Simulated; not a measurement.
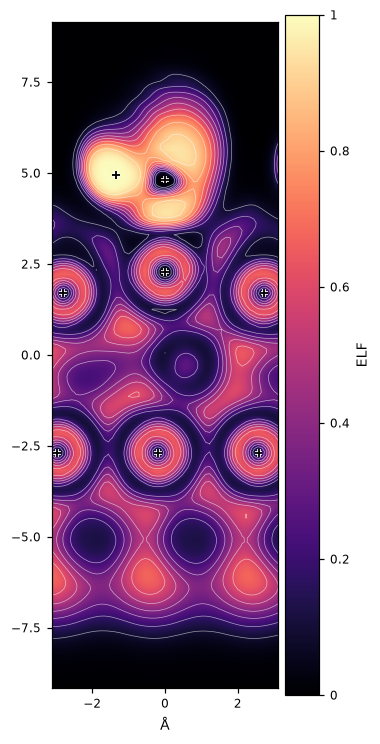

The electron localisation function on a plane through atoms (crosses mark nuclei in the plane).

All numbers below come from an electronic-structure code, DFT PBE+D3(BJ), scalar-relativistic, plane waves, PAW.

Candidates:
A. Ti16H2S (slab), a = 5.53 Å, b = 5.53 Å, c = 26.23 Å, α = 90.00°, β = 90.00°, γ = 109.47°. Relaxed with some atoms or directions held in place (force components of up to 0.6 eV/Å remain); computed without spin polarisation.
B. BW4S8 (slab), a = 3.15 Å, b = 3.15 Å, c = 40.36 Å, α = 90.00°, β = 90.00°, γ = 120.00°. Spin-polarised.

### Which system is this?

Candidate A: Ti16H2S on the (100) plane of the calculation cell, a cut from vacuum to vacuum, which holds Ti, S and H. S–H (1.37 Å): the ELF climbs to about 1 towards the hydrogen, as it does in any bond to H; an ordinary covalent bond to hydrogen. Ti–S (2.54 Å): the ELF peaks at about 0.95 in the valence shell of S, 0.9 Å from its nucleus, and is about 0.55 at the midpoint.

Cost: of two timed runs behind this (PBE+D3(BJ) relaxation; inputs of 13 to 19 atoms), the shorter took 6.2 min of wall time and the longer 13 min, on 2 to 4 threads of Arm Neoverse V1. The hosts were shared, and the program was a development build.
